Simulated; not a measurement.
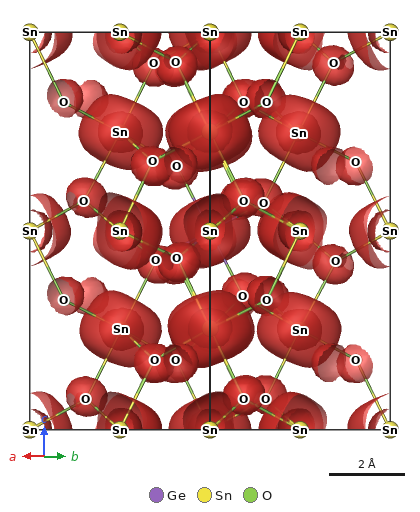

The picture shows: Ge on a tin site in SnO2 (48-site supercell, relaxed). Density of the Kohn–Sham states between +0.24 and +0.85 eV from the Fermi level (set midway between the highest filled and lowest empty level), scaled to one electron: red surface at 0.004 1/Å³, in the supercell (defect at the centre) seen along [110].

Host space group Pnnm; k mesh 2×2×1, Gaussian smearing of 0.05 eV; spin-polarised. The host cell comes from a database of computed structures, not from a measurement. Periodic copies of the defect are only 7.6 Å apart, so its states may overlap. The defect started at one place with small seeded moments; other sites and spin states weren't tried.

All numbers below come from DFT PBE, scalar-relativistic, plane waves, PAW.

The plotted fields are those of the smooth pseudo-waves, so they aren't physical inside the PAW spheres.

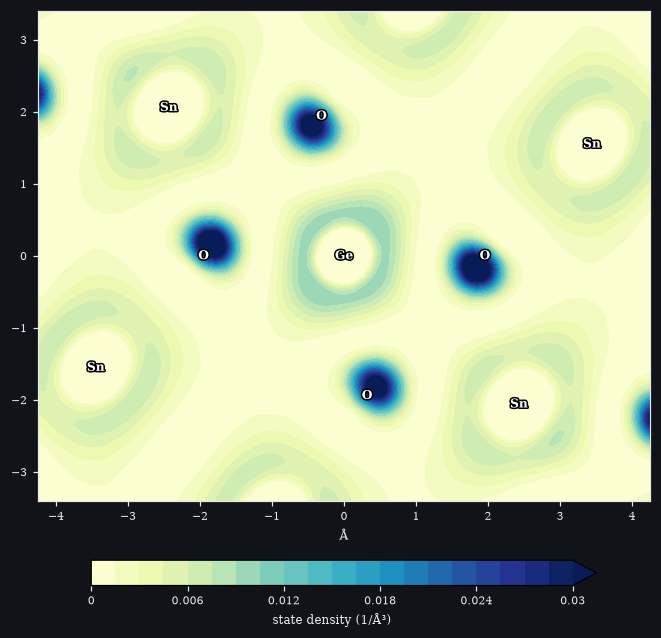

Also shown: a map on a plane through the defect site (centre) and two of its neighbours; periodic copies of the defect may show near the edges.

Question: Describe this state.

Answer: The state is spread over much of the cell: about 15 % lies on the seven atoms within 2.1 Å of the site, out of 48.
Shares are sums over atomic cells sized by the Bader volumes.
Projected on a minimal set of atomic orbitals, a measure other than the cells, its character is Sn 5s (60 %) and O 2s (30 %).
The window holds 0.5 one-electron states a cell.
The perfect supercell's gap on this k mesh is 0.8 eV (semilocal functionals narrow gaps, and a coarse mesh can miss the band edges).

Run times: 2.6 min (state densities), 11 s (perfect supercell) and 2.7 min (neutral defect), on 4 threads of Arm Neoverse V1, on a shared host.
